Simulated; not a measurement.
## Two runs on Mo12Te23Cl

System: Mo12Te23Cl (defect cell, 36 atoms in the cell).
Method of the first run: DFT PBE, scalar-relativistic, plane waves, PAW, spin-polarised.

The structure derives from a Materials Project entry. Text and figures count atoms from 1; the logs count them from 0 in places.

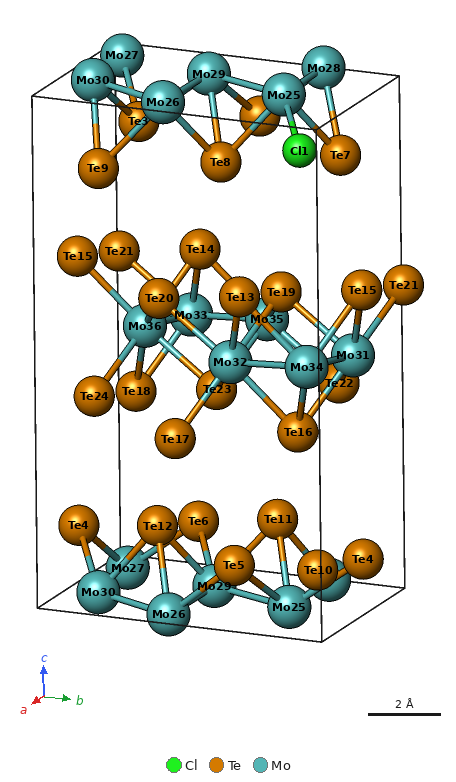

Figure 1. The structure as given in the input (ball-and-stick view of the cell of the calculation, seen at an oblique angle; atoms are numbered from 1 in the order of the input). An atom can appear more than once, as a periodic image.

The input, the first run:
```yaml
crystal:
  lattice:
    - [-6.34645, 3.494216, 0.0]
    - [-6.346449, -6.988432, 0.0]
    - [-0.549025, 0.0, 14.856159]
  atoms:
    - { symbol: Cl, position: [0.7296548349, 0.8607458617, 0.9220548534], spin: 0.2 }
    - { symbol: Te, position: [0.0586071842, 0.525040029, 0.8963702562] }
    - { symbol: Te, position: [0.3797288154, 0.1931159562, 0.8978136421] }
    - { symbol: Te, position: [0.4324727839, 0.9819262385, 0.1009849631] }
    - { symbol: Te, position: [0.7901626709, 0.633298482, 0.1033614761] }
    - { symbol: Te, position: [0.1075625844, 0.3077824656, 0.0961726599] }
    - { symbol: Te, position: [0.2261172277, 0.857070752, 0.8596271409] }
    - { symbol: Te, position: [0.5555112119, 0.5320701774, 0.859500397] }
    - { symbol: Te, position: [0.879600648, 0.1957911406, 0.8587711112] }
    - { symbol: Te, position: [0.9286939669, 0.967362101, 0.1310179916] }
    - { symbol: Te, position: [0.2903682614, 0.6404075084, 0.1411312458] }
    - { symbol: Te, position: [0.609007818, 0.3106826497, 0.1406926515] }
    - { symbol: Te, position: [0.8723662537, 0.6858475158, 0.6398556665] }
    - { symbol: Te, position: [0.2054786775, 0.351997665, 0.6405478363] }
    - { symbol: Te, position: [0.5396097568, 0.0185905459, 0.6400049508] }
    - { symbol: Te, position: [0.6303682308, 0.8148039061, 0.3590755777] }
    - { symbol: Te, position: [0.9647156296, 0.4813082665, 0.3592865151] }
    - { symbol: Te, position: [0.2970816594, 0.148364381, 0.3594819251] }
    - { symbol: Te, position: [0.3790997231, 0.687404772, 0.5976763481] }
    - { symbol: Te, position: [0.7121445776, 0.3543761743, 0.5980634416] }
    - { symbol: Te, position: [0.0456166576, 0.0203616527, 0.5980739801] }
    - { symbol: Te, position: [0.1241046946, 0.8127441901, 0.401307267] }
    - { symbol: Te, position: [0.4570844231, 0.4793923439, 0.4016558733] }
    - { symbol: Te, position: [0.7903624933, 0.1463928533, 0.4015173142] }
    - { symbol: Mo, position: [0.4621595103, 0.7287430429, 0.9942448556], spin: 0.2 }
    - { symbol: Mo, position: [0.7796547743, 0.3965251369, 0.9909603264] }
    - { symbol: Mo, position: [0.1092830533, 0.0573009701, 0.9890832193] }
    - { symbol: Mo, position: [0.0665678457, 0.7533125051, 0.0070335337], spin: 0.2 }
    - { symbol: Mo, position: [0.3779046846, 0.4407348544, 0.007232236] }
    - { symbol: Mo, position: [0.68660895, 0.1230906777, 0.0064620417], spin: 0.2 }
    - { symbol: Mo, position: [0.384495685, 0.9396368733, 0.4910343581] }
    - { symbol: Mo, position: [0.7180898427, 0.6060018935, 0.4909037543] }
    - { symbol: Mo, position: [0.0508701185, 0.2731064546, 0.4913220903] }
    - { symbol: Mo, position: [0.7853364353, 0.8940437636, 0.5077977094] }
    - { symbol: Mo, position: [0.1188854184, 0.5602324425, 0.5084707917] }
    - { symbol: Mo, position: [0.4510005818, 0.2277016202, 0.5086543326] }
magnetization:
  spin_polarized: true
basis:
  ecutwfc: 420
  fft_grid_basis: typed
kpoints:
  mp_grid: { grid: [2, 1, 1] }
hamiltonian:
  xc: pbe
  pseudopotentials: { kind: paw }
scf:
  occupations: { method: gaussian, width: 0.05 }
output:
  forces: true
  stress: false
  eigenvalues: true
  bader: true
  write_density: true
  volumetric_format: npy
  populations: true
```

Launched with:
```bash
dft run input.yaml --threads 8 --pin off --max-ram 16384MiB --backend cpu --events-out ev --progress --plain --runs-dir out
```

Hardware: 8 threads of Arm Neoverse N1, 98 GiB of memory available, shared host.

Output, shortened to warnings, some set-up lines, iterations and results (the first run):
```
WARN: the starting moments were not kept: the SCF closed with an absolute magnetisation of 6.1e-6 μB, where they sum to 0.8 μB in size (4 sites). That is at most 0.1 of that sum. Measured as dr2_m measures the in/out step, that magnetisation stands 6.8e-13 eV from none, at or under the dr2_threshold of 1.0e-7 eV: it is no larger than a step whose dr2_m would equal this threshold. The system may …
Basis set: ecut = 420 eV, 19287 PW (Γ), exchange–correlation on 100×128×200 points (8 copies of the dense FFT grid, shifted against one another)
Symmetry: 1 space group operations
k-points: 2
[...]
SCF iter   1: F=—  HF=-221113.375756 eV  |F-HF|=—  |Δ(HF+E_count)|=         —  Δρ=2.54e-2 (↑2.54e-2 ↓2.38e-2)  dr2=7.68e1  dr2_m=2.58e-2  M=0.088 μB ∫|m|=0.190 μB  β_m=0.30  …
SCF iter   2: F=—  HF=-221106.140786 eV  |F-HF|=—  |Δ(HF+E_count)|=    7.23e0  Δρ=1.62e-2 (↑1.62e-2 ↓1.53e-2)  dr2=2.10e1  dr2_m=1.55e-2  M=0.000 μB ∫|m|=0.132 μB  β_m=0.42  …
SCF iter   3: F=—  HF=-221102.335403 eV  |F-HF|=—  |Δ(HF+E_count)|=    3.81e0  Δρ=9.36e-3 (↑9.36e-3 ↓9.17e-3)  dr2=7.82e0  dr2_m=4.73e-3  M=0.002 μB ∫|m|=0.091 μB  β_m=0.49  …
SCF iter   4: F=—  HF=-221101.121380 eV  |F-HF|=—  |Δ(HF+E_count)|=    1.21e0  Δρ=3.84e-3 (↑3.81e-3 ↓3.84e-3)  dr2=1.04e0  dr2_m=5.11e-4  M=-0.000 μB ∫|m|=0.052 μB  β_m=0.56  …
SCF iter   5: F=—  HF=-221101.122707 eV  |F-HF|=—  |Δ(HF+E_count)|=   1.33e-3  Δρ=2.17e-3 (↑2.15e-3 ↓2.17e-3)  dr2=4.56e-1  dr2_m=2.25e-5  M=-0.000 μB ∫|m|=0.025 μB  β_m=0.57 …
[... 10 lines ...]
SCF iter  16: F=—  HF=-221101.138586 eV  |F-HF|=—  |Δ(HF+E_count)|=   1.09e-6  Δρ=5.07e-6 (↑5.07e-6 ↓5.06e-6)  dr2=3.63e-6  dr2_m=1.54e-11  M=0.000 μB ∫|m|=0.000 μB  β_m=0.59 …
SCF iter  17: F=—  HF=-221101.138586 eV  |F-HF|=—  |Δ(HF+E_count)|=   1.49e-7  Δρ=2.20e-6 (↑2.20e-6 ↓2.20e-6)  dr2=5.69e-7  dr2_m=1.02e-11  M=0.000 μB ∫|m|=0.000 μB  β_m=0.50 …
SCF iter  18: F=—  HF=-221101.138586 eV  |F-HF|=—  |Δ(HF+E_count)|=   1.50e-8  Δρ=9.70e-7 (↑9.65e-7 ↓9.70e-7)  dr2=6.97e-8  dr2_m=3.84e-12  M=0.000 μB ∫|m|=0.000 μB  β_m=0.59 …
SCF iter  19: F=-221101.138586 eV  HF=-221101.138586 eV  |F-HF|=3.50e-8  |Δ(HF+E_count)|=   4.78e-8  Δρ=7.24e-7 (↑7.19e-7 ↓7.24e-7)  dr2=5.77e-8  dr2_m=1.01e-12  M=0.000 μB …
SCF 1 converged in 19 iterations: F = -221101.138586 eV  dr2 = 5.77e-8
WARN: the starting moments were not kept: the SCF closed with an absolute magnetisation of 6.1e-6 μB, where they sum to 0.8 μB in size (4 sites). That is at most 0.1 of that sum. Measured as dr2_m measures the in/out step, that magnetisation stands 6.8e-13 eV from none, at or under the …
SCF converged after 19 iterations
Magnetization: 0.0000 μB (271.5000 up, 271.5000 down)
Absolute magnetization: 0.0000 μB (∫|ρ↑−ρ↓|, with the PAW one-centre terms)
Spin contamination: 0.0000 ħ² per cell (⟨S²⟩ above its minimum at these occupations)
[...]
```

The second run used a changed input.

The two runs side by side:

```tsv
quantity	the first run	the second run
outcome	converged	converged
free energy per atom (eV)	−6141.6983	−6141.9975
energy per atom, smearing taken to zero (eV)	−6141.6983	−6141.9971
gap on the mesh (eV)	0.00	0.00
net moment of the cell (μB)	0.00	0.00
absolute moment of the cell (μB)	0.00	0.00
largest force (eV/Å)	0.051	0.207
SCF iterations	19	26
irreducible k-points	2	2
plane waves at Γ	19287	19287
wall time (shared host)	2.1 min	2.4 min
```

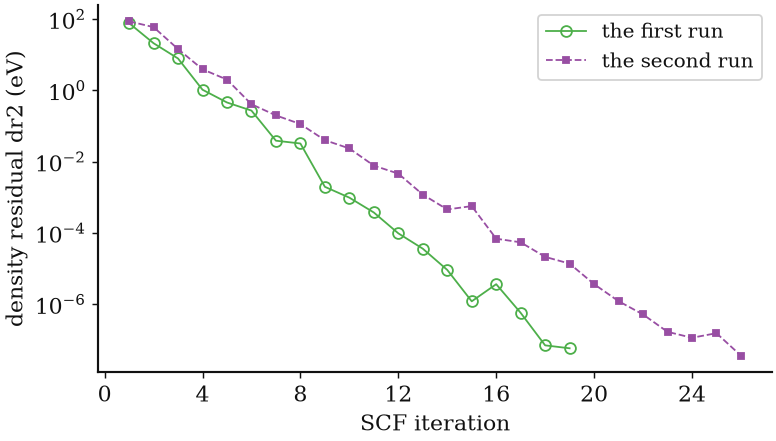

Figure 2. Convergence of the two runs: density residual dr2 against the SCF iteration. The first run takes 19 iterations in all, and the second run takes 26.

Which change of the input explains these differences?

The change (lines with − go, lines with + come):
```diff
+total_charge: 1
```

The total energies belong to different systems, so their difference says nothing on which is more stable or more accurate. The largest force goes from 0.051 to 0.207 eV/Å. A charged cell is computed with a uniform neutralising background, so its energy and pressure depend on the cell and aren't those of a real crystal. The SCF takes 26 iterations against 19.

Output, shortened to warnings, some set-up lines, iterations and results (the second run):
```
WARN: the starting moments were not kept: the SCF closed with an absolute magnetisation of 8.1e-4 μB, where they sum to 0.8 μB in size (4 sites). That is at most 0.1 of that sum. Measured as dr2_m measures the in/out step, that magnetisation stands 2.4e-8 eV from none, at or under the dr2_threshold of 1.0e-7 eV: it is no larger than a step whose dr2_m would equal this threshold. The system may …
Basis set: ecut = 420 eV, 19287 PW (Γ), exchange–correlation on 100×128×200 points (8 copies of the dense FFT grid, shifted against one another)
Symmetry: 1 space group operations
k-points: 2
[...]
SCF iter   1: F=—  HF=-221124.338574 eV  |F-HF|=—  |Δ(HF+E_count)|=         —  Δρ=2.45e-2 (↑2.45e-2 ↓2.29e-2)  dr2=8.62e1  dr2_m=2.38e-2  M=0.164 μB ∫|m|=0.236 μB  β_m=0.30  …
SCF iter   2: F=—  HF=-221119.737928 eV  |F-HF|=—  |Δ(HF+E_count)|=    4.60e0  Δρ=1.71e-2 (↑1.71e-2 ↓1.61e-2)  dr2=5.94e1  dr2_m=9.02e-3  M=0.331 μB ∫|m|=0.361 μB  β_m=0.61  …
SCF iter   3: F=—  HF=-221113.123086 eV  |F-HF|=—  |Δ(HF+E_count)|=    6.61e0  Δρ=8.69e-3 (↑8.51e-3 ↓8.69e-3)  dr2=1.44e1  dr2_m=1.96e-3  M=0.366 μB ∫|m|=0.414 μB  β_m=0.58  …
SCF iter   4: F=—  HF=-221112.006542 eV  |F-HF|=—  |Δ(HF+E_count)|=    1.12e0  Δρ=4.57e-3 (↑3.95e-3 ↓4.57e-3)  dr2=3.89e0  dr2_m=5.25e-3  M=0.072 μB ∫|m|=0.140 μB  β_m=0.72  …
SCF iter   5: F=—  HF=-221112.038153 eV  |F-HF|=—  |Δ(HF+E_count)|=   3.16e-2  Δρ=3.76e-3 (↑3.75e-3 ↓3.76e-3)  dr2=2.00e0  dr2_m=1.17e-4  M=0.026 μB ∫|m|=0.050 μB  β_m=0.64  …
[... 17 lines ...]
SCF iter  23: F=—  HF=-221111.908514 eV  |F-HF|=—  |Δ(HF+E_count)|=   1.17e-8  Δρ=1.30e-6 (↑9.28e-7 ↓1.30e-6)  dr2=1.67e-7  dr2_m=2.73e-9  M=0.001 μB ∫|m|=0.002 μB  β_m=0.78  …
SCF iter  24: F=—  HF=-221111.908514 eV  |F-HF|=—  |Δ(HF+E_count)|=   3.22e-8  Δρ=1.02e-6 (↑9.55e-7 ↓1.02e-6)  dr2=1.14e-7  dr2_m=2.04e-9  M=0.001 μB ∫|m|=0.001 μB  β_m=0.80  …
SCF iter  25: F=—  HF=-221111.908514 eV  |F-HF|=—  |Δ(HF+E_count)|=   1.13e-8  Δρ=1.23e-6 (↑1.23e-6 ↓9.45e-7)  dr2=1.53e-7  dr2_m=6.09e-10  M=0.001 μB ∫|m|=0.001 μB  β_m=0.82 …
SCF iter  26: F=-221111.908514 eV  HF=-221111.908514 eV  |F-HF|=2.96e-8  |Δ(HF+E_count)|=   3.41e-9  Δρ=5.80e-7 (↑5.80e-7 ↓5.38e-7)  dr2=3.58e-8  dr2_m=3.93e-10  M=0.001 μB …
SCF 1 converged in 26 iterations: F = -221111.908514 eV  dr2 = 3.58e-8
WARN: the starting moments were not kept: the SCF closed with an absolute magnetisation of 8.1e-4 μB, where they sum to 0.8 μB in size (4 sites). That is at most 0.1 of that sum. Measured as dr2_m measures the in/out step, that magnetisation stands 2.4e-8 eV from none, at or under the dr2_threshold …
SCF converged after 26 iterations
Magnetization: 0.0006 μB (271.0003 up, 270.9997 down)
Absolute magnetization: 0.0008 μB (∫|ρ↑−ρ↓|, with the PAW one-centre terms)
Spin contamination: 0.0000 ħ² per cell (⟨S²⟩ above its minimum at these occupations)
[...]
```

For both runs: Warnings: starting moments were lost or changed. The k-point mesh may be coarse for a cell of this size, so the results may not be converged. For the second run: The cell is charged and computed with a neutralising background, so its energy and pressure depend on the cell and aren't those of a real crystal.
